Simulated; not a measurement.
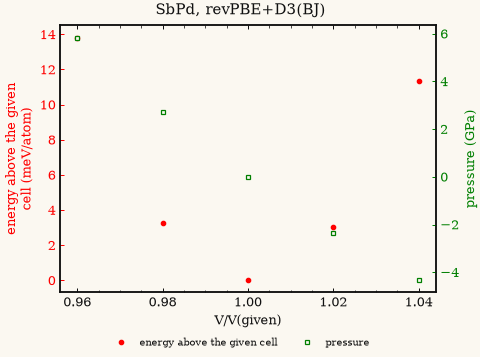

The picture above shows the energy above the given cell and pressure against V/V(given) for SbPd, space group P6_3/mmc (No. 194).

The given structure:
```yaml
crystal:
  lattice:
    - [4.04691, 0.00000, 0.00000]
    - [-2.02346, 3.50473, 0.00000]
    - [0.00000, 0.00000, 5.59342]
  atoms:
    - { symbol: Sb, position: [0.33333, 0.66667, 0.25000] }
    - { symbol: Sb, position: [0.66667, 0.33333, 0.75000] }
    - { symbol: Pd, position: [0.00000, 0.00000, 0.00000] }
    - { symbol: Pd, position: [0.00000, 0.00000, 0.50000] }
```

How it was computed, with an electronic-structure code: plane-wave density functional theory, PAW datasets, Gaussian smearing 0.05 eV: equation of state, the given zero-pressure cell scaled in volume with shape and atoms relaxed (as far as symmetry leaves them free). Level: revPBE with D3(BJ), no spin polarisation. The state reached is without moments.

- exact exchange fraction: 0
- fraction rule: fixed
- exchange screening: 0 1/Å
- wave cutoff: 420 eV
- k mesh: 6×6×4

V(given) is 19.83 Å³/atom.

Question: Where is the energy above the given cell lowest, and are there other minima?

Answer: The lowest computed point is at V/V(given) 1.00 (0.00 meV/atom), and no other minimum shows among the points.

Question: Read off the course of the pressure.

Answer: It falls from 5.84 GPa at V/V(given) 0.96 to −4.34 GPa at 1.04, and changes sign near 1.00.

Question: What does the calculation give for the bulk modulus?

Answer: 126 GPa.

Question: What does the calculation give for the gap on the k mesh?

Answer: 0 eV.

Limits of the calculation: no spin-orbit coupling, which matters for these elements.

Run times: 5 of the runs behind this (inputs of 4 atoms) took 2.7 to 3.9 s of wall time each (median 2.7 s), on 4 threads of Arm Neoverse V1. Launch command: `dft run input.yaml --threads 4 --pin off --max-ram 8192MiB --backend cpu --events-out ev --progress --plain --runs-dir out`. The hosts were shared with other jobs. The program was a development build.
